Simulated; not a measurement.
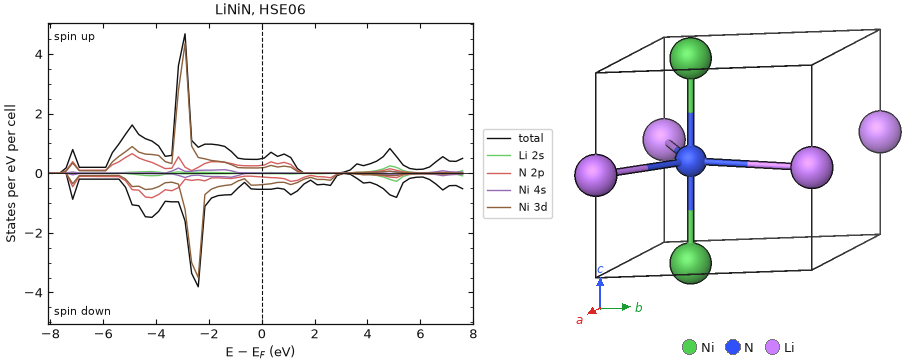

Density of states of LiNiN, space group P-6m2 (No. 187), 3 atoms in the cell, a database entry, rescaled, beside the structure. Level of theory: DFT with HSE06, PAW plane waves, spin-polarised, 6×6×5 k mesh, 420 eV cutoff. Energies are counted from the Fermi level. The partial curves are projected on Löwdin-orthogonalised atomic shells; they sum to less than the total at higher energies, where shells without a projector contribute. Spin-down states are drawn negative.

It is a metal. The density of states at the Fermi level is about 1 per eV and cell (mean within 0.25 eV), or 0.34 per atom. By projected weight, the states within 0.3 eV of the Fermi level are Ni 3d (55 %) and N 2p (40 %). At the Fermi level spin up gives about 0.49 and spin down about 0.54 states per eV, a polarisation (up − down)/(up + down) of about 0.0. The two spin channels differ: the cell has a net moment of 0.4 μB, with spin up in the majority.

This magnetic state lies 69 meV an atom above the lowest one found. The cell is at −8 GPa in this functional.

The run behind this (3 atoms in its input) needed 2.6 min on 2 threads (processor not recorded). The program was a development build.
